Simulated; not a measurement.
# MoSe$_{2}$: single-point calculation (part 1 of 3)

The run: single-point calculation of MoSe$_{2}$ (6 atoms in the cell). Method and program: DFT PBE+U, scalar-relativistic, plane waves, PAW, Ueff = 5 eV on Mo atom 1 d; Ueff = 5 eV on Mo atom 2 d, spin-polarised.

The structure derives from an entry of the Crystallography Open Database. It belongs to a series of runs on one base structure; here: ferromagnetic start, free, natural orbitals of the symmetric run filled by rank. Figures and captions count atoms from 1; the log counts them from 0 in places.

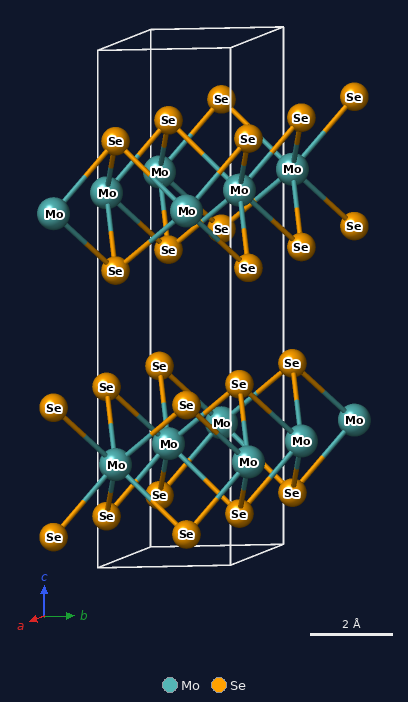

*The input geometry (ball-and-stick view of the cell of the calculation, repeated 3 × 2 × 1, seen slightly off an axis).*

Near neighbours in the crystal (not all of them lie inside the picture): Mo has 6 Se at 2.49 Å; Se has 3 Mo at 2.49 Å.

## Key numbers

| quantity | value |
| --- | --- |
| outcome | converged |
| space group (tolerance 0.01 Å) | P6₃/mmc (194) |
| electrons treated | 92 |
| free energy | −31792.3027 eV |
| Fermi energy | 12.808 eV |
| gap on the k-point mesh | 1.01 eV |
| net moment of the cell | 0.00 μB |
| integrated absolute moment | 0.00 μB |
| pressure | 8.32 GPa |
| largest force (length of the vector) | 1.109 eV/Å |
| hardware | 4 threads of Intel Xeon (Granite Rapids), 96 GiB of memory available, shared host |
| wall time | 14 s (CPU time 51 s) |
| peak memory | 0.81 GiB |

## Remarks

Warnings of the run: starting moments were lost or changed; the typed occupations were not kept; the occupation matrices lower the symmetry. The cell is under a pressure of 8.3 GPa at this level, so it is not at its volume of zero pressure.

## Input file
```yaml
crystal:
  lattice:
    - [3.28799957, 0.0, 0.0]
    - [-1.64399979, 2.84749116, 0.0]
    - [0.0, 0.0, 12.90000092]
  atoms:
    - { symbol: Mo, position: [0.3333333333, 0.6666666667, 0.25], spin: 2.0 }
    - { symbol: Mo, position: [0.6666666667, 0.3333333333, 0.75], spin: 2.0 }
    - { symbol: Se, position: [0.3333333333, 0.6666666667, 0.625] }
    - { symbol: Se, position: [0.6666666667, 0.3333333333, 0.125] }
    - { symbol: Se, position: [0.3333333333, 0.6666666667, 0.875] }
    - { symbol: Se, position: [0.6666666667, 0.3333333333, 0.375] }
basis:
  ecutwfc: 420
  ecutrho_ratio: 4
kpoints:
  mp_grid: { grid: [7, 7, 2] }
hamiltonian:
  xc: pbe
  hubbard:
    sites:
      - { site: 0, l: d, u_eff: 5.0, starting_ns: [{ spin: up, occupation_matrix: s0up }, { spin: down, occupation_matrix: s0down }] }
      - { site: 1, l: d, u_eff: 5.0, starting_ns: [{ spin: up, occupation_matrix: s1up }, { spin: down, occupation_matrix: s1down }] }
    double_counting: amf
    occupation_matrices:
      s0up:
        matrix:
          - [0.97, 0.0, 0.0, 0.0, 0.0]
          - [0.0, 0.02, 0.0, 0.0, 0.0]
          - [0.0, 0.0, 0.02, 0.0, 0.0]
          - [0.0, 0.0, 0.0, 0.02, 0.0]
          - [0.0, 0.0, 0.0, 0.0, 0.97]
      s0down:
        matrix:
          - [0.02, 0.0, 0.0, 0.0, 0.0]
          - [0.0, 0.02, 0.0, 0.0, 0.0]
          - [0.0, 0.0, 0.02, 0.0, 0.0]
          - [0.0, 0.0, 0.0, 0.02, 0.0]
          - [0.0, 0.0, 0.0, 0.0, 0.02]
      s1up:
        matrix:
          - [0.97, 0.0, 0.0, 0.0, 0.0]
          - [0.0, 0.02, 0.0, 0.0, 0.0]
          - [0.0, 0.0, 0.02, 0.0, 0.0]
          - [0.0, 0.0, 0.0, 0.02, 0.0]
          - [0.0, 0.0, 0.0, 0.0, 0.97]
      s1down:
        matrix:
          - [0.02, 0.0, 0.0, 0.0, 0.0]
          - [0.0, 0.02, 0.0, 0.0, 0.0]
          - [0.0, 0.0, 0.02, 0.0, 0.0]
          - [0.0, 0.0, 0.0, 0.02, 0.0]
          - [0.0, 0.0, 0.0, 0.0, 0.02]
    ns_hold: { iters: 10 }
scf:
  occupations: { method: gaussian, width: 0.05 }
  lower_state_search: "off"
  max_iter: 150
output:
  forces: true
  stress: true
  eigenvalues: true
  populations: true
  hubbard: { sites: [{ site: 0, l: d }, { site: 1, l: d }] }
  write_density: true
  write_potential: true
  elf: true
  volumetric_format: npy
magnetization:
  spin_polarized: true
```

Launched with:
```bash
dft run input.yaml --threads 4 --pin off --max-ram 6144MiB --backend cpu --events-out ev --progress --plain --runs-dir out
```

## What the program printed
```
Warning: crystal.symmetry: narrowed to the stabiliser of the occupation matrices — unitary ops 24 → 8; lowered by the specified shells (site 0, l: d), (site 1, l: d); largest admitted image defect 3.3e-9, smallest excluded 7.1e-1 — at a splitting's scale: the group the occupation matrices' own texture admits
Mo: projections on atomic orbitals take those of the free atom [Ar 3d10] 4s2 4p6 4d5 5s1, of charge +0.00 (hamiltonian.pseudopotentials.projection_atoms); the dataset's partial waves leave at most 6.0e-6 of an orbital's norm unspanned inside its sphere
Se: projections on atomic orbitals take those of the free atom [Ar] 3d10 4s2 4p4, of charge +0.00 (hamiltonian.pseudopotentials.projection_atoms); the dataset's partial waves leave at most 2.3e-6 of an orbital's norm unspanned inside its sphere
Engine: dft, x86_64-unknown-linux-gnu
Pseudopotentials: kind: paw
Pseudopotential: Mo, paw, valence charge 14, recommended cutoff 420 eV (normal), Mo.paw
Pseudopotential: Se, paw, valence charge 16, recommended cutoff 420 eV (normal), Se.paw
Functional definition: PBE
  parameter kappa = 0.804
  parameter beta = 0.06672455060314922
  exchange = pbe_x(kappa = kappa, mu = beta*pi^2/3)
  correlation = pbe_c(beta = beta)
Crystal: 6 atoms, lattice volume = 120.777 Å³
Basis set: ecut = 420 eV, 2395 PW (Γ), exchange–correlation on 48×48×180 points (8 copies of the dense FFT grid, shifted against one another)
Bands: 58, of which v1, the nominal top of the filled ones, is band 46 counted from 1 (45 counted from 0)
Symmetry: 8 space group operations
k-points: 32 of 98
Non-local potential: Mo, projectors of the file, l = 0: 3, l = 1: 2, l = 2: 2, l = 3: 1
Non-local potential: Se, projectors of the file, l = 0: 2, l = 1: 2, l = 2: 3, l = 3: 1
PAW form: soft (Blöchl's): semilocal exchange-correlation on the pseudo side does not see the compensation charge
PAW one-centre angular grid: Mo, 590 points (default); XC on 64 Gauss nodes
PAW one-centre angular grid: Se, 590 points (default); XC on 64 Gauss nodes
Initial density: superposition of atomic densities (chi_scale 0.1, normalization cell)
Starting moments: Σ|m| = 4 μB on 2 of 6 sites
Initial wavefunctions: pseudopotential atomic-orbital guess
Functional: x = pbe(κ = 0.804, μ = 0.2195149727645171), c = pbe(β = 0.06672455060314922)
```
